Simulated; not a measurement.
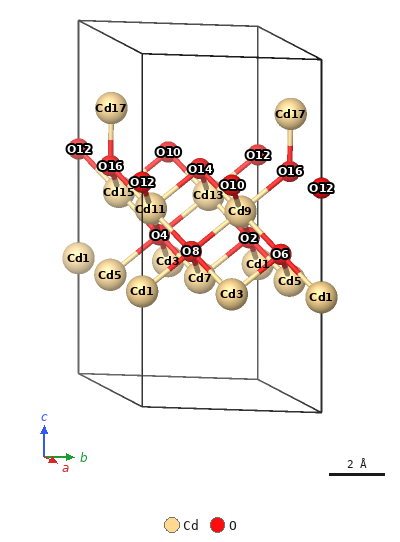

Figure 1. The starting structure (ball-and-stick view of the cell of the calculation, with the vacuum cut short, seen slightly off an axis; atoms are numbered from 1 in the order of the input). An atom can appear more than once, as a periodic image.

## Geometry relaxation, with input and output: Cd₉O₈ (part 1 of 3)

System: Cd₉O₈ (slab, 17 atoms in the cell).
Method: DFT LDA, scalar-relativistic, plane waves, PAW, no spin polarisation.

The structure derives from an entry of the Crystallography Open Database. The input holds or restrains some coordinates. It belongs to a series of runs on one base structure; here: start relaxed. Figures and captions count atoms from 1; the log counts them from 0 in places.

**What the program printed**
```
Engine: dft, aarch64-unknown-linux-gnu
Pseudopotentials: kind: paw
Pseudopotential: Cd, paw, valence charge 20, recommended cutoff 420 eV (normal), Cd.paw
Pseudopotential: O, paw, valence charge 6, recommended cutoff 420 eV (normal), O.paw
Functional definition: SPW92
  exchange = slater_x
  correlation = pw_c
Crystal: 17 atoms, lattice volume = 584.997 Å³
Basis set: ecut = 420 eV, 11439 PW (Γ)
Bands: 137, of which v1, the nominal top of the filled ones, is band 114 counted from 1 (113 counted from 0)
Symmetry: 1 space group operations
Space group: P1 (ITA 1), of the structure as read, at distance tolerance 8.4e-5 Å
k-points: 4
Non-local potential: Cd, projectors of the file, l = 0: 3, l = 1: 2, l = 2: 2, l = 3: 1
Non-local potential: O, projectors of the file, l = 0: 2, l = 1: 2, l = 2: 1
PAW form: soft (Blöchl's): semilocal exchange-correlation on the pseudo side does not see the compensation charge
PAW frozen core: Cd, regenerated for the run's functional, and the local potential with it (the file was generated under x = pbe(κ = 0.804, μ = 0.2195149727645171), c = pbe(β = 0.06672455060314922))
PAW frozen core: O, regenerated for the run's functional, and the local potential with it (the file was generated under x = pbe(κ = 0.804, μ = 0.2195149727645171), c = pbe(β = 0.06672455060314922))
PAW one-centre angular grid: Cd, 590 points (default); XC on 64 Gauss nodes
PAW one-centre angular grid: O, 110 points (default); XC on 64 Gauss nodes
Initial density: superposition of atomic densities (neutral atoms: chi_scale 0, normalization atom), corrected by the library's trained network
Initial wavefunctions: pseudopotential atomic-orbital guess
Functional: x = slater, c = lda
SCF iter   1: F=—  HF=-77486.521542 eV  |F-HF|=—  |Δ(HF+E_count)|=         —  Δρ=2.92e-2  dr2=1.09e1  ethr=1.77e-3  ⟨swp⟩=6.8  Hψ=2054  notcnv=0  defer=47
preconditioner: auto → LDOS  [insulator: Δε(μ)=0.110 eV  Ē_g=11.010 eV  σ=0.050 eV  W_gap=0.50  n_scr=136 (ndim 8)  ℏωp=19.2 eV  f_vac=0.507  D(μ)=14.61/eV (n_scr^D=94)  ε∞_Penn≈4.0  β→1.0]
SCF iter   2: F=—  HF=-77486.209307 eV  |F-HF|=—  |Δ(HF+E_count)|=   3.12e-1  Δρ=2.80e-2  dr2=3.50e0  ethr=1.77e-3  ⟨swp⟩=2.0  Hψ=966  notcnv=0  defer=54
SCF iter   3: F=—  HF=-77485.835705 eV  |F-HF|=—  |Δ(HF+E_count)|=   3.74e-1  Δρ=5.15e-3  dr2=7.19e-2  ethr=1.54e-3  ⟨swp⟩=2.0  Hψ=522  notcnv=0  defer=54
SCF iter   4: F=—  HF=-77485.833726 eV  |F-HF|=—  |Δ(HF+E_count)|=   1.98e-3  Δρ=1.73e-3  dr2=2.45e-2  ethr=3.15e-5  ⟨swp⟩=2.0  Hψ=942  notcnv=0  defer=54
SCF iter   5: F=—  HF=-77485.833651 eV  |F-HF|=—  |Δ(HF+E_count)|=   7.57e-5  Δρ=1.16e-3  dr2=8.87e-3  ethr=1.07e-5  ⟨swp⟩=2.0  Hψ=770  notcnv=0  defer=54
SCF iter   6: F=—  HF=-77485.833320 eV  |F-HF|=—  |Δ(HF+E_count)|=   3.30e-4  Δρ=4.61e-4  dr2=2.15e-3  ethr=3.89e-6  ⟨swp⟩=2.0  Hψ=683  notcnv=0  defer=54
SCF iter   7: F=—  HF=-77485.833112 eV  |F-HF|=—  |Δ(HF+E_count)|=   2.08e-4  Δρ=1.25e-4  dr2=1.05e-4  ethr=9.42e-7  ⟨swp⟩=2.0  Hψ=716  notcnv=0  defer=54
SCF iter   8: F=-77485.833103 eV  HF=-77485.833122 eV  |F-HF|=1.89e-5  |Δ(HF+E_count)|=   9.95e-6  Δρ=6.23e-5  dr2=2.63e-5  ethr=4.39e-8  ⟨swp⟩=3.0  Hψ=2021  notcnv=0
SCF 1 converged in 8 iterations: F = -77485.833103 eV  dr2 = 2.63e-5
  greatest PAW one-centre occupation: 1.000 electrons in one spin orbital (limit 2), on the Cd atom at site 6 (counted from 0), in its partial waves of l = 0
relax step   1: F+E_penalty+E_count = -77485.83310312 eV  Δ(F+E_penalty+E_count) = +0.000e0 eV  max|allowed force component| = 2.490e0 eV/Å  Δτ_max = 0.0000 Å  (8 SCF iters, dr2 threshold 1.00e-4 eV, accepted)
Initial density: handed on by an earlier stage of this run
Initial wavefunctions: those handed on with the density
iter 1 solved again at ethr=1.66e-3 eV; its pass at ethr=3.10e-3 eV (dr2=3.78e0 eV) is discarded
SCF iter   1: F=—  HF=-77488.182441 eV  |F-HF|=—  |Δ(HF+E_count)|=         —  Δρ=2.09e-2  dr2=3.84e0  ethr=1.66e-3  ⟨swp⟩=1.0  Hψ=1994  notcnv=0  defer=24
preconditioner: auto → LDOS  [metal: Δε(μ)=0.140 eV  Ē_g=11.251 eV  σ=0.050 eV  W_gap=0.45  n_scr=136 (ndim 8)  ℏωp=19.2 eV  f_vac=0.510  D(μ)=16.03/eV (n_scr^D=112)  β→1.0]
SCF iter   2: F=—  HF=-77488.702792 eV  |F-HF|=—  |Δ(HF+E_count)|=   5.20e-1  Δρ=1.75e-2  dr2=9.30e0  ethr=1.66e-3  ⟨swp⟩=3.2  Hψ=838  notcnv=0  defer=24  recentre
SCF iter   3: F=—  HF=-77487.887219 eV  |F-HF|=—  |Δ(HF+E_count)|=   8.16e-1  Δρ=1.17e-2  dr2=1.31e0  ethr=1.66e-3  ⟨swp⟩=2.0  Hψ=651  notcnv=0  defer=50
SCF iter   4: F=—  HF=-77487.839346 eV  |F-HF|=—  |Δ(HF+E_count)|=   4.79e-2  Δρ=4.20e-3  dr2=6.07e-1  ethr=5.76e-4  ⟨swp⟩=2.0  Hψ=546  notcnv=0  defer=61
SCF iter   5: F=—  HF=-77487.814090 eV  |F-HF|=—  |Δ(HF+E_count)|=   2.53e-2  Δρ=2.04e-3  dr2=4.45e-2  ethr=2.66e-4  ⟨swp⟩=1.8  Hψ=530  notcnv=0  defer=63
SCF iter   6: F=—  HF=-77487.811443 eV  |F-HF|=—  |Δ(HF+E_count)|=   2.65e-3  Δρ=9.88e-4  dr2=1.11e-2  ethr=1.95e-5  ⟨swp⟩=2.8  Hψ=642  notcnv=0  defer=60
SCF iter   7: F=—  HF=-77487.811016 eV  |F-HF|=—  |Δ(HF+E_count)|=   4.27e-4  Δρ=4.77e-4  dr2=3.09e-3  ethr=4.85e-6  ⟨swp⟩=2.0  Hψ=670  notcnv=0  defer=60
SCF iter   8: F=—  HF=-77487.810833 eV  |F-HF|=—  |Δ(HF+E_count)|=   1.83e-4  Δρ=2.85e-4  dr2=7.25e-4  ethr=1.35e-6  ⟨swp⟩=2.0  Hψ=570  notcnv=0  defer=60
SCF iter   9: F=—  HF=-77487.810757 eV  |F-HF|=—  |Δ(HF+E_count)|=   7.63e-5  Δρ=1.15e-4  dr2=1.18e-4  ethr=3.18e-7  ⟨swp⟩=2.0  Hψ=568  notcnv=0  defer=60
SCF iter  10: F=-77487.810700 eV  HF=-77487.810739 eV  |F-HF|=3.86e-5  |Δ(HF+E_count)|=   1.81e-5  Δρ=4.94e-5  dr2=4.40e-5  ethr=4.39e-8  ⟨swp⟩=3.0  Hψ=1864  notcnv=0
SCF 2 converged in 10 iterations: F = -77487.810700 eV  dr2 = 4.40e-5
  greatest PAW one-centre occupation: 1.000 electrons in one spin orbital (limit 2), on the Cd atom at site 4 (counted from 0), in its partial waves of l = 0
relax step   2: F+E_penalty+E_count = -77487.81070008 eV  Δ(F+E_penalty+E_count) = -1.978e0 eV  max|allowed force component| = 1.433e0 eV/Å  Δτ_max = 0.1963 Å  (10 SCF iters, dr2 threshold 1.00e-4 eV, accepted)
iter 1 solved again at ethr=1.89e-3 eV; its pass at ethr=3.10e-3 eV (dr2=4.31e0 eV) is discarded
SCF iter   1: F=—  HF=-77489.630499 eV  |F-HF|=—  |Δ(HF+E_count)|=         —  Δρ=2.27e-2  dr2=4.30e0  ethr=1.89e-3  ⟨swp⟩=1.0  Hψ=1969  notcnv=0  defer=27
preconditioner: auto → LDOS  [insulator: Δε(μ)=0.158 eV  Ē_g=11.477 eV  σ=0.050 eV  W_gap=0.65  n_scr=136 (ndim 8)  ℏωp=19.2 eV  f_vac=0.520  D(μ)=10.83/eV (n_scr^D=50)  ε∞_Penn≈3.8  β→1.0]
SCF iter   2: F=—  HF=-77489.400136 eV  |F-HF|=—  |Δ(HF+E_count)|=   2.30e-1  Δρ=1.35e-2  dr2=3.78e0  ethr=1.89e-3  ⟨swp⟩=2.0  Hψ=819  notcnv=0  defer=27
SCF iter   3: F=—  HF=-77489.151628 eV  |F-HF|=—  |Δ(HF+E_count)|=   2.49e-1  Δρ=4.03e-3  dr2=1.64e-1  ethr=1.66e-3  ⟨swp⟩=2.0  Hψ=645  notcnv=0  defer=61
SCF iter   4: F=—  HF=-77489.145309 eV  |F-HF|=—  |Δ(HF+E_count)|=   6.32e-3  Δρ=1.65e-3  dr2=4.02e-2  ethr=7.18e-5  ⟨swp⟩=2.5  Hψ=681  notcnv=0  defer=63
SCF iter   5: F=—  HF=-77489.142054 eV  |F-HF|=—  |Δ(HF+E_count)|=   3.26e-3  Δρ=1.00e-3  dr2=7.01e-3  ethr=1.76e-5  ⟨swp⟩=2.0  Hψ=703  notcnv=0  defer=63
[...]
relax step   3: F+E_penalty+E_count = -77489.14074964 eV  Δ(F+E_penalty+E_count) = -1.330e0 eV  max|allowed force component| = 8.945e-1 eV/Å  Δτ_max = 0.1939 Å  (8 SCF iters, dr2 threshold 1.00e-4 eV, accepted)
preconditioner: auto → LDOS  [metal: Δε(μ)=0.095 eV  Ē_g=11.584 eV  σ=0.050 eV  W_gap=0.38  n_scr=136 (ndim 8)  ℏωp=19.2 eV  f_vac=0.531  D(μ)=10.42/eV (n_scr^D=50)  β→1.0]
  greatest PAW one-centre occupation: 1.000 electrons in one spin orbital (limit 2), on the Cd atom at site 16 (counted from 0), in its partial waves of l = 0
relax step   4: F+E_penalty+E_count = -77489.73204902 eV  Δ(F+E_penalty+E_count) = -5.913e-1 eV  max|allowed force component| = 3.726e-1 eV/Å  Δτ_max = 0.1949 Å  (8 SCF iters, dr2 threshold 1.00e-4 eV, accepted)
preconditioner: auto → LDOS  [metal: Δε(μ)=0.129 eV  Ē_g=11.688 eV  σ=0.050 eV  W_gap=0.44  n_scr=136 (ndim 8)  ℏωp=19.2 eV  f_vac=0.538  D(μ)=10.63/eV (n_scr^D=50)  β→1.0]
  greatest PAW one-centre occupation: 1.000 electrons in one spin orbital (limit 2), on the Cd atom at site 12 (counted from 0), in its partial waves of l = 0
relax step   5: F+E_penalty+E_count = -77489.88532953 eV  Δ(F+E_penalty+E_count) = -1.533e-1 eV  max|allowed force component| = 3.470e-1 eV/Å  Δτ_max = 0.2000 Å  (9 SCF iters, dr2 threshold 2.41e-5 eV, accepted)
preconditioner: auto → LDOS  [metal: Δε(μ)=0.086 eV  Ē_g=11.680 eV  σ=0.050 eV  W_gap=0.35  n_scr=136 (ndim 8)  ℏωp=19.2 eV  f_vac=0.538  D(μ)=12.67/eV (n_scr^D=68)  β→1.0]
relax step   6: F+E_penalty+E_count = -77489.95292004 eV  Δ(F+E_penalty+E_count) = -6.759e-2 eV  max|allowed force component| = 1.568e-1 eV/Å  Δτ_max = 0.1945 Å  (8 SCF iters, dr2 threshold 2.09e-5 eV, accepted)
preconditioner: auto → LDOS  [metal: Δε(μ)=0.042 eV  Ē_g=11.645 eV  σ=0.050 eV  W_gap=0.21  n_scr=136 (ndim 8)  ℏωp=19.2 eV  f_vac=0.539  D(μ)=14.51/eV (n_scr^D=94)  β→1.0]
relax step   7: F+E_penalty+E_count = -77490.02919568 eV  Δ(F+E_penalty+E_count) = -7.628e-2 eV  max|allowed force component| = 3.311e-1 eV/Å  Δτ_max = 0.1961 Å  (11 SCF iters, accepted)
preconditioner: auto → LDOS  [metal: Δε(μ)=0.072 eV  Ē_g=11.645 eV  σ=0.050 eV  W_gap=0.34  n_scr=136 (ndim 8)  ℏωp=19.2 eV  f_vac=0.540  D(μ)=14.84/eV (n_scr^D=94)  β→1.0]
relax step   8: F+E_penalty+E_count = -77490.16459397 eV  Δ(F+E_penalty+E_count) = -1.354e-1 eV  max|allowed force component| = 5.579e-1 eV/Å  Δτ_max = 0.1968 Å  (8 SCF iters, dr2 threshold 2.24e-5 eV, accepted)
preconditioner: auto → LDOS  [metal: Δε(μ)=0.038 eV  Ē_g=11.648 eV  σ=0.050 eV  W_gap=0.18  n_scr=136 (ndim 8)  ℏωp=19.2 eV  f_vac=0.541  D(μ)=14.17/eV (n_scr^D=94)  β→1.0]
relax step   9: F+E_penalty+E_count = -77490.38996753 eV  Δ(F+E_penalty+E_count) = -2.254e-1 eV  max|allowed force component| = 8.108e-1 eV/Å  Δτ_max = 0.1963 Å  (6 SCF iters, dr2 threshold 1.00e-4 eV, accepted)
preconditioner: auto → LDOS  [metal: Δε(μ)=0.043 eV  Ē_g=11.657 eV  σ=0.050 eV  W_gap=0.21  n_scr=136 (ndim 8)  ℏωp=19.2 eV  f_vac=0.542  D(μ)=12.79/eV (n_scr^D=80)  β→1.0]
relax step  10: F+E_penalty+E_count = -77490.71692683 eV  Δ(F+E_penalty+E_count) = -3.270e-1 eV  max|allowed force component| = 9.868e-1 eV/Å  Δτ_max = 0.1950 Å  (7 SCF iters, dr2 threshold 1.00e-4 eV, accepted)
preconditioner: auto → LDOS  [metal: Δε(μ)=0.066 eV  Ē_g=11.677 eV  σ=0.050 eV  W_gap=0.31  n_scr=136 (ndim 8)  ℏωp=19.2 eV  f_vac=0.544  D(μ)=11.88/eV (n_scr^D=56)  β→1.0]
relax step  11: F+E_penalty+E_count = -77491.06486384 eV  Δ(F+E_penalty+E_count) = -3.479e-1 eV  max|allowed force component| = 4.909e-1 eV/Å  Δτ_max = 0.1950 Å  (8 SCF iters, dr2 threshold 1.00e-4 eV, accepted)
preconditioner: auto → LDOS  [metal: Δε(μ)=0.075 eV  Ē_g=11.692 eV  σ=0.050 eV  W_gap=0.36  n_scr=136 (ndim 8)  ℏωp=19.2 eV  f_vac=0.546  D(μ)=10.98/eV (n_scr^D=50)  β→1.0]
  greatest PAW one-centre occupation: 1.000 electrons in one spin orbital (limit 2), on the Cd atom at site 2 (counted from 0), in its partial waves of l = 0
relax step  12: F+E_penalty+E_count = -77491.20399696 eV  Δ(F+E_penalty+E_count) = -1.391e-1 eV  max|allowed force component| = 1.256e0 eV/Å  Δτ_max = 0.1989 Å  (8 SCF iters, dr2 threshold 5.96e-5 eV, accepted)
preconditioner: auto → LDOS  [metal: Δε(μ)=0.048 eV  Ē_g=11.710 eV  σ=0.050 eV  W_gap=0.23  n_scr=136 (ndim 8)  ℏωp=19.2 eV  f_vac=0.543  D(μ)=11.56/eV (n_scr^D=56)  β→1.0]
relax step  13: F+E_penalty+E_count = -77491.37771829 eV  Δ(F+E_penalty+E_count) = -1.737e-1 eV  max|allowed force component| = 3.128e-1 eV/Å  Δτ_max = 0.1931 Å  (7 SCF iters, dr2 threshold 1.00e-4 eV, accepted)
preconditioner: auto → LDOS  [metal: Δε(μ)=0.027 eV  Ē_g=11.722 eV  σ=0.050 eV  W_gap=0.13  n_scr=136 (ndim 8)  ℏωp=19.2 eV  f_vac=0.543  D(μ)=11.44/eV (n_scr^D=56)  β→1.0]
relax step  14: F+E_penalty+E_count = -77491.48728332 eV  Δ(F+E_penalty+E_count) = -1.096e-1 eV  max|allowed force component| = 2.497e-1 eV/Å  Δτ_max = 0.2000 Å  (12 SCF iters, accepted)
preconditioner: auto → LDOS  [metal: Δε(μ)=0.057 eV  Ē_g=11.774 eV  σ=0.050 eV  W_gap=0.26  n_scr=136 (ndim 8)  ℏωp=19.2 eV  f_vac=0.542  D(μ)=11.08/eV (n_scr^D=50)  β→1.0]
relax step  15: F+E_penalty+E_count = -77491.63503303 eV  Δ(F+E_penalty+E_count) = -1.477e-1 eV  max|allowed force component| = 3.430e-1 eV/Å  Δτ_max = 0.1983 Å  (12 SCF iters, accepted)
preconditioner: auto → LDOS  [metal: Δε(μ)=0.065 eV  Ē_g=11.789 eV  σ=0.050 eV  W_gap=0.30  n_scr=136 (ndim 8)  ℏωp=19.2 eV  f_vac=0.542  D(μ)=10.54/eV (n_scr^D=50)  β→1.0]
relax step  16: F+E_penalty+E_count = -77491.71343681 eV  Δ(F+E_penalty+E_count) = -7.840e-2 eV  max|allowed force component| = 6.971e-1 eV/Å  Δτ_max = 0.2000 Å  (6 SCF iters, dr2 threshold 7.50e-5 eV, accepted)
preconditioner: auto → LDOS  [metal: Δε(μ)=0.094 eV  Ē_g=11.775 eV  σ=0.050 eV  W_gap=0.44  n_scr=136 (ndim 8)  ℏωp=19.2 eV  f_vac=0.542  D(μ)=8.23/eV (n_scr^D=36)  β→1.0]
relax step  17: F+E_penalty+E_count = -77491.93777498 eV  Δ(F+E_penalty+E_count) = -2.243e-1 eV  max|allowed force component| = 5.700e-1 eV/Å  Δτ_max = 0.2000 Å  (7 SCF iters, dr2 threshold 1.00e-4 eV, accepted)
preconditioner: auto → LDOS  [insulator: Δε(μ)=0.239 eV  Ē_g=11.755 eV  σ=0.050 eV  W_gap=0.83  n_scr=136 (ndim 8)  ℏωp=19.2 eV  f_vac=0.541  D(μ)=3.29/eV (n_scr^D=4)  ε∞_Penn≈3.7  β→1.0]
relax step  18: F+E_penalty+E_count = -77492.14477240 eV  Δ(F+E_penalty+E_count) = -2.070e-1 eV  max|allowed force component| = 2.720e-1 eV/Å  Δτ_max = 0.1954 Å  (6 SCF iters, dr2 threshold 1.00e-4 eV, accepted)
preconditioner: auto → LDOS  [insulator: Δε(μ)=0.305 eV  Ē_g=11.711 eV  σ=0.050 eV  W_gap=0.91  n_scr=136 (ndim 8)  ℏωp=19.2 eV  f_vac=0.538  D(μ)=1.97/eV (n_scr^D=2)  ε∞_Penn≈3.7  β→1.0]
relax step  19: F+E_penalty+E_count = -77492.23660980 eV  Δ(F+E_penalty+E_count) = -9.184e-2 eV  max|allowed force component| = 1.276e-1 eV/Å  Δτ_max = 0.2000 Å  (6 SCF iters, dr2 threshold 1.68e-5 eV, accepted)
preconditioner: auto → LDOS  [insulator: Δε(μ)=0.394 eV  Ē_g=11.696 eV  σ=0.050 eV  W_gap=0.96  n_scr=136 (ndim 8)  ℏωp=19.2 eV  f_vac=0.536  D(μ)=1.03/eV (n_scr^D=2)  ε∞_Penn≈3.7  β→1.0]
relax step  20: F+E_penalty+E_count = -77492.28483657 eV  Δ(F+E_penalty+E_count) = -4.823e-2 eV  max|allowed force component| = 5.964e-2 eV/Å  Δτ_max = 0.2000 Å  (10 SCF iters, accepted)
preconditioner: auto → LDOS  [insulator: Δε(μ)=0.421 eV  Ē_g=11.673 eV  σ=0.050 eV  W_gap=0.97  n_scr=136 (ndim 8)  ℏωp=19.2 eV  f_vac=0.535  D(μ)=0.83/eV (n_scr^D=2)  ε∞_Penn≈3.7  β→1.0]
relax step  21: F+E_penalty+E_count = -77492.28896977 eV  Δ(F+E_penalty+E_count) = -4.133e-3 eV  max|allowed force component| = 1.266e-1 eV/Å  Δτ_max = 0.1359 Å  (9 SCF iters, accepted)
preconditioner: auto → LDOS  [insulator: Δε(μ)=0.426 eV  Ē_g=11.686 eV  σ=0.050 eV  W_gap=0.97  n_scr=136 (ndim 8)  ℏωp=19.2 eV  f_vac=0.535  D(μ)=0.78/eV (n_scr^D=2)  ε∞_Penn≈3.7  β→1.0]
relax step  22: F+E_penalty+E_count = -77492.29009766 eV  Δ(F+E_penalty+E_count) = -1.128e-3 eV  max|allowed force component| = 1.222e-1 eV/Å  Δτ_max = 0.0373 Å  (8 SCF iters, accepted)
preconditioner: auto → LDOS  [insulator: Δε(μ)=0.426 eV  Ē_g=11.684 eV  σ=0.050 eV  W_gap=0.97  n_scr=136 (ndim 8)  ℏωp=19.2 eV  f_vac=0.536  D(μ)=0.80/eV (n_scr^D=2)  ε∞_Penn≈3.7  β→1.0]
relax step  23: F+E_penalty+E_count = -77492.29348992 eV  Δ(F+E_penalty+E_count) = -3.392e-3 eV  max|allowed force component| = 8.519e-3 eV/Å  Δτ_max = 0.0307 Å  (5 SCF iters, dr2 threshold 1.39e-5 eV, accepted)
preconditioner: auto → LDOS  [insulator: Δε(μ)=0.425 eV  Ē_g=11.683 eV  σ=0.050 eV  W_gap=0.97  n_scr=136 (ndim 8)  ℏωp=19.2 eV  f_vac=0.535  D(μ)=0.83/eV (n_scr^D=2)  ε∞_Penn≈3.7  β→1.0]
relax step  24: F+E_penalty+E_count = -77492.29349071 eV  Δ(F+E_penalty+E_count) = -7.832e-7 eV  max|allowed force component| = 8.546e-3 eV/Å  Δτ_max = 0.0000 Å  (4 SCF iters, accepted)
```

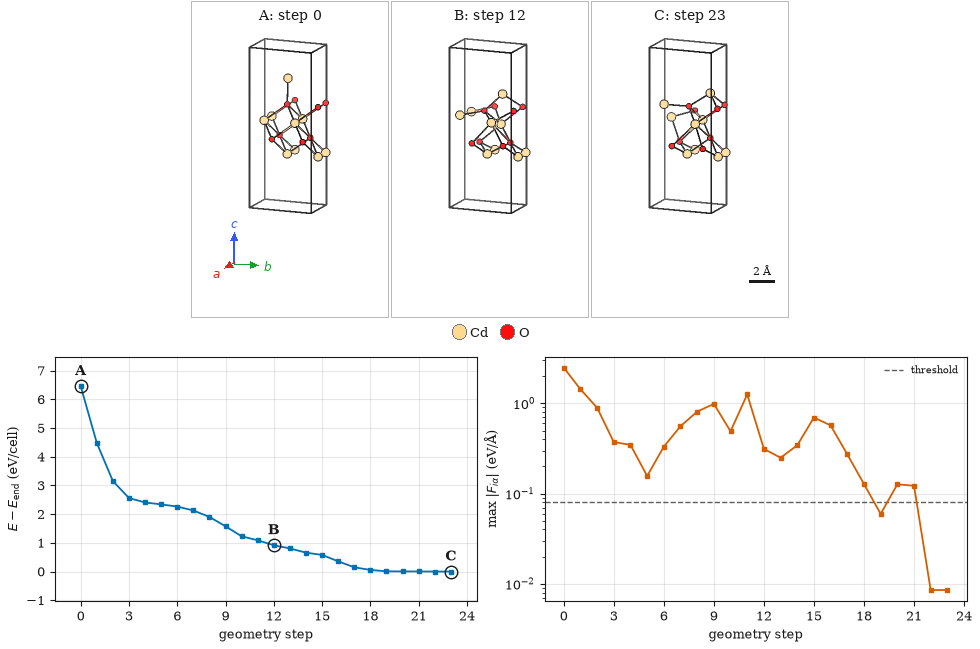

Figure 2. Frames of the restrained relaxation (ball-and-stick view of the cell of the calculation, with the vacuum cut short (origin shifted), seen slightly off an axis) above the curves, on which the letters mark them (the first geometry is step 0 here and step 1 in the log).

Cost: the LDA relaxation behind this (17 atoms in its input) needed 2.3 min on 2 threads of Arm Neoverse V2, with a peak memory of 1 GiB. Launch command: `dft run input.yaml --threads 2 --pin off --max-ram 5120MiB --backend cpu --events-out ev --progress --plain --runs-dir out`. The host was shared, so the time is rough. The program was a development build.
